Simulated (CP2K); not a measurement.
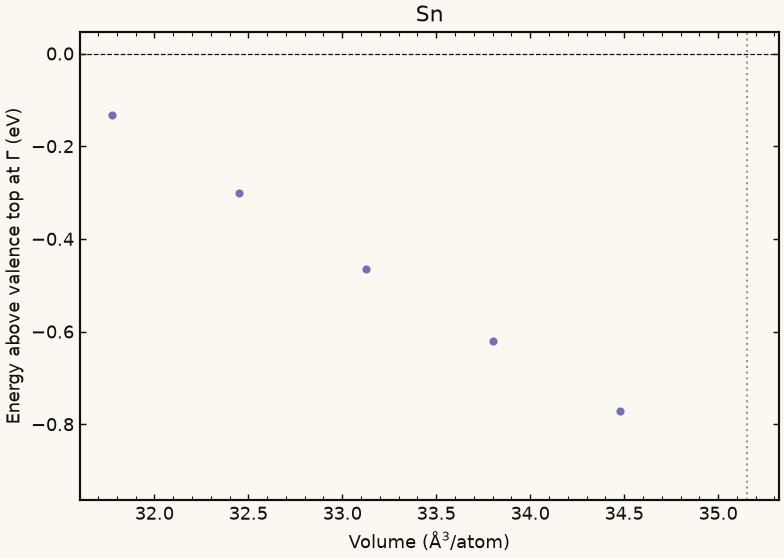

Lowest conduction level at Γ, counted from the valence-band top at Γ. A negative value at Γ means that the s-like level, then filled, lies under the p-like triplet: the bands are inverted and there is no gap. One run is left out (dotted line).

System: diamond-type Sn, space group Fd-3m (No. 227), 2 atoms in the primitive cell. The cell is scaled uniformly. Method: LDA, GTH_POTENTIALS Sn GTH-PADE-q4; TZVP-MOLOPT-PBE-GTH basis, no spin polarisation, no spin-orbit coupling, 7×7×7 k mesh, Fermi-Dirac smearing of 0.05 eV (CP2K 2026.2).

| volume | Γ (eV) |
| --- | --- |
| 31.77 Å³/atom | −0.13 |
| 32.45 Å³/atom | −0.30 |
| 33.13 Å³/atom | −0.46 |
| 33.80 Å³/atom | −0.62 |
| 34.48 Å³/atom | −0.77 |

> Fill in the row for 35.16 Å³/atom.

A fit through the other points against the logarithm of the volume gives −0.93 eV at Γ (a straight line). The run itself gives −0.92 eV, within 0.01 eV of the estimate.

> What is the deformation potential dE/d ln V?

A straight line against ln V has a slope of −7.8 eV at Γ.

The basis of atomic orbitals isn't converged, which shifts gaps and empty levels. Spin-orbit coupling is left out, which matters for Sn. This isn't the form of Sn at room conditions, which is tetragonal (white tin).

Wall-clock times with 2 atoms in the input: LDA band structure, 10 s; LDA single point (5 runs), 11 to 13 s each. They ran on one thread of Arm Neoverse V2. Launch command of the longest: `OMP_NUM_THREADS=1 cp2k.psmp -i sn_eos.inp -o sn_eos.out`. This isn't a like-for-like benchmark. The hosts were shared with other jobs, which can slow a run.
